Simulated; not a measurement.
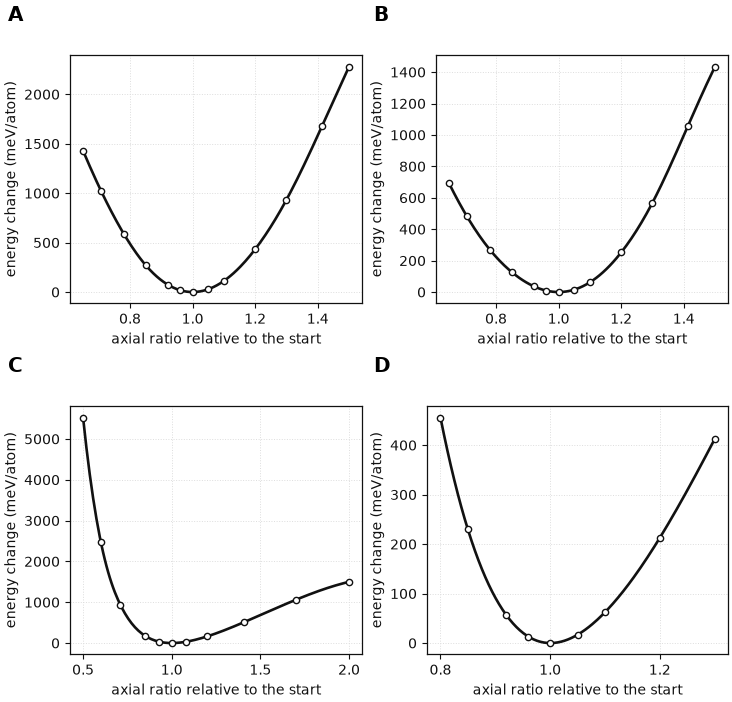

Each panel shows the energy change against relative axial ratio for one of these solids: AlGaAs₂, R3m (No. 160), 22.8 Å³/atom, path axial; C, Fd-3m (No. 227), 5.6 Å³/atom, path tetragonal; SiC, F-43m (No. 216), 10.3 Å³/atom, path tetragonal; ZnS, F-43m (No. 216), 19.8 Å³/atom, path trigonal.

Calculation: deformation of a crystal at fixed volume, lengths along the axis scaled against those across it, fractional coordinates fixed, by plane-wave density functional theory with PAW datasets, free energies less that of the undisturbed cell, pressure positive in compression; scalar-relativistic. Level: r2SCAN, no spin polarisation.

Match the panels to the solids.

A is C (energy change from 0 meV/atom to 2279 meV/atom); B is SiC (energy change from 0 meV/atom to 1435 meV/atom); C is ZnS (energy change from 0 meV/atom to 5521 meV/atom); D is AlGaAs₂ (energy change from 0 meV/atom to 456 meV/atom).

For AlGaAs₂, limits of the calculation: gap closes along the scan on a mesh chosen for the insulator; reference crystal is not relaxed; the atomic fractions, and in a volume scan the shape, are frozen while scaling, which makes layered, chain and framework solids too stiff.

For C, limits of the calculation: gap closes along the scan on a mesh chosen for the insulator.

For SiC, limits of the calculation: gap closes along the scan on a mesh chosen for the insulator.

For ZnS, limits of the calculation: atoms far too close at some points of the scan; gap closes along the scan on a mesh chosen for the insulator; reference crystal is not relaxed.

Run times: 46 of the runs behind this (r2SCAN single point; inputs of 2 to 4 atoms) needed 0.81 s to 5 min of wall time each (median 11 s), on one thread of various AMD EPYC and Intel Xeon processors. Launch command: `dft run input.yaml --threads 1 --pin off --max-ram 2560MiB --backend cpu --events-out ev --progress --plain --runs-dir out`. The hosts were shared, so the times are rough. The program was a development build.
